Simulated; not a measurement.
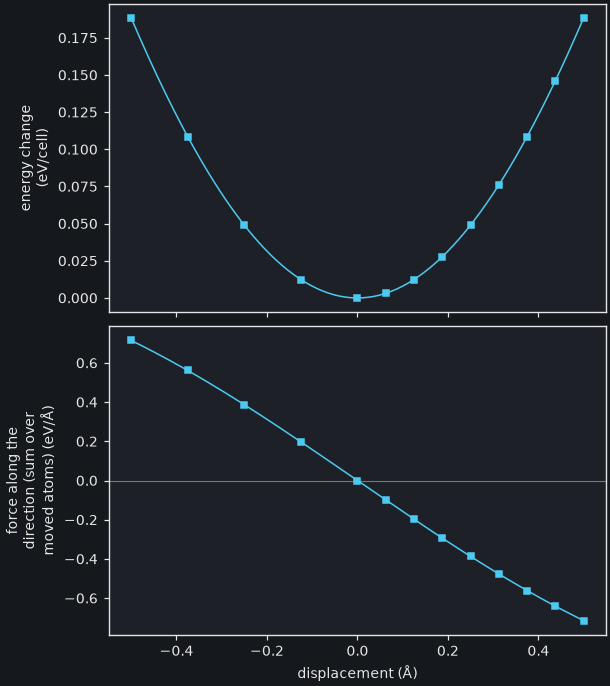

The plot gives the computed energy change and force along the direction (sum over moved atoms) against displacement for LiPb, space group Pm-3m (No. 221).

Structure:
```
CELL_PARAMETERS angstrom
3.52200 0.00000 0.00000
0.00000 3.52200 0.00000
0.00000 0.00000 3.52200
ATOMIC_POSITIONS crystal
Li 0.50000 0.50000 0.50000
Pb 0.00000 0.00000 0.00000
```

Method: all atoms of one element of a crystal moved along a line, all else fixed, by plane-wave density functional theory with PAW datasets, free energies less that of the undisturbed cell; scalar-relativistic. Level: PBEsol, no spin polarisation.

```json
{"setting": "wave cutoff", "value": "420 eV"}
{"setting": "k mesh", "value": "14×14×14"}
{"setting": "occupations", "value": "Gaussian"}
{"setting": "smearing width", "value": "0.15 eV"}
{"setting": "k shift", "value": "(0, 0, 0) (mesh steps)"}
{"setting": "start", "value": "as given"}
{"setting": "moved element", "value": "Pb"}
{"setting": "direction", "value": "(1, 0, 0) (Cartesian unit vector)"}
```

The points at displacement −0.375, −0.125, 0.25 and 0.5 follow from computed ones by symmetry.

**Is the given structure stable along this path?**

Yes: the energy rises on both sides of the starting structure, which is therefore a minimum along this path.

**How does the force along the direction (sum over moved atoms) vary with displacement?**

It falls from 0.71 eV/Å at displacement −0.5000 Å to −0.71 eV/Å at 0.5000 Å, and changes sign near 0.00 Å.

**What does the calculation give for the harmonic force constant k (E = k x²/2 near the start)?**

1.59 eV/Å².

Caveats: reference crystal is not relaxed.

Time and hardware: 8 of the runs behind this (PBEsol single point; inputs of 2 atoms) took 3.7 to 11 s of wall time each (median 11 s), on one thread of Arm Neoverse V1 or Arm Neoverse V2. Launch command: `dft run input.yaml --threads 1 --pin off --max-ram 2560MiB --backend cpu --events-out ev --progress --plain --runs-dir out`. The hosts were shared, and the program was a development build.
